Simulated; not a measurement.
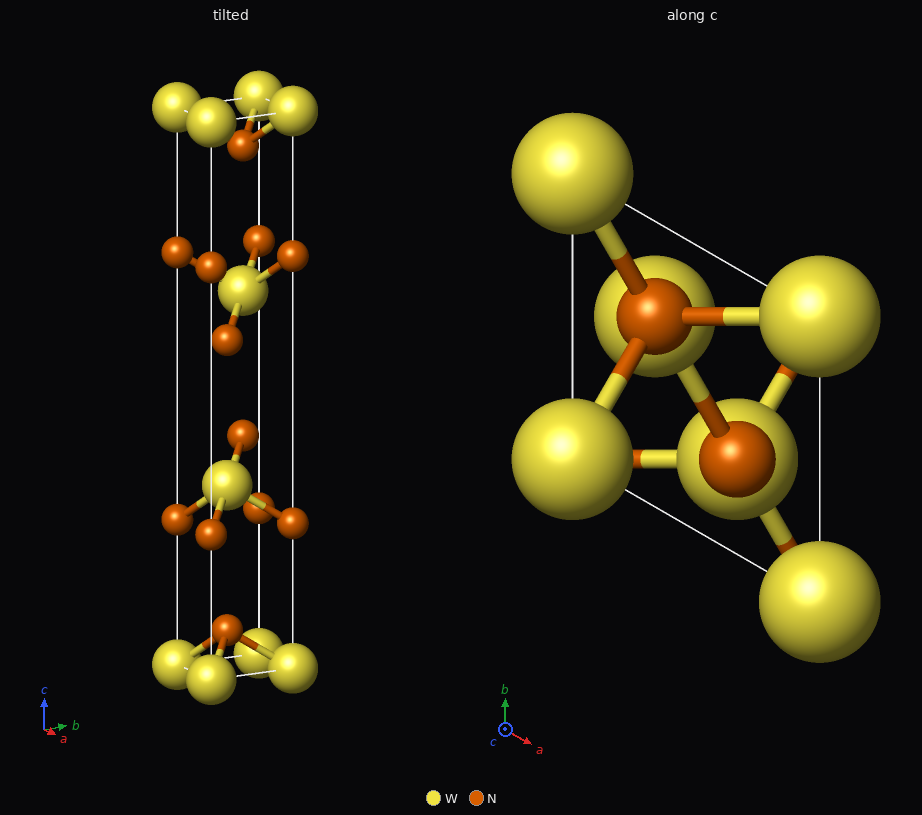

Shown here is a ball-and-stick view of the crystal, taken slightly off an axis and along the c axis. The conventional unit cell is drawn as a box.

WN2, cadmium chloride (CdCl₂) type, space group R-3m (No. 166), a = 3.006 Å, b = 3.006 Å, c = 14.228 Å, α = 90.00°, β = 90.00°, γ = 120.00°. It goes back to a structure as deposited in the Crystallography Open Database. Earlier steps of the study may have refined or changed the cell and positions. It was the input of a calculation with the program.

This one geometry was computed with an electronic-structure code (DFT, plane waves, PAW) at four levels of theory: PBEsol, r2SCAN, PBE+D3(BJ) and PBE+D3(BJ) with spin-orbit coupling.

**Which level gives the highest pressure at this volume, and what does that say about its equilibrium volume?**

Highest: PBE+D3(BJ) (0.0 GPa) and PBE+D3(BJ) with spin-orbit coupling (-0.3 GPa), which points to the largest equilibrium volume. Lowest, with the smallest volume: PBEsol (-2.9 GPa). Levels within 0.5 GPa of each other can't be told apart.

**How does the band gap change with the level of theory?**

PBEsol: a gap of 0.03 eV, indirect; PBE+D3(BJ) with spin-orbit coupling: a gap of 0.03 eV, indirect; PBE+D3(BJ): a gap of 0.08 eV, indirect; r2SCAN: a gap of 0.19 eV, indirect.

**Collect the results in a table.**

| level | cutoff (eV) | k-mesh of the run's cell | gap (eV) | pressure (GPa) |
| --- | --- | --- | --- | --- |
| PBEsol | 420 | 12×12×12 | 0.03 | -2.9 |
| r2SCAN | 500 | 12×12×12 | 0.19 | -1.3 |
| PBE+D3(BJ) | 420 | 12×12×12 | 0.08 | 0.0 |
| PBE+D3(BJ) with spin-orbit coupling | 420 | 12×12×12 | 0.03 | -0.3 |

Gaps are taken on the k-mesh, the band path or extra points of each run.

Wall time of the runs with 3 atoms in the input: PBE+D3(BJ) single point, 47 s; PBEsol single point, 2 min; PBE+D3(BJ) single point with spin-orbit coupling, 2.2 min; r2SCAN single point, 2.9 min. They ran on one thread of Intel Xeon 6975P-C (Granite Rapids) or Intel Xeon at 2.5 GHz (Skylake/Cascade Lake). The times give a sense of scale, and aren't a controlled comparison. The hosts were shared, so the times are rough. The program was a development build.
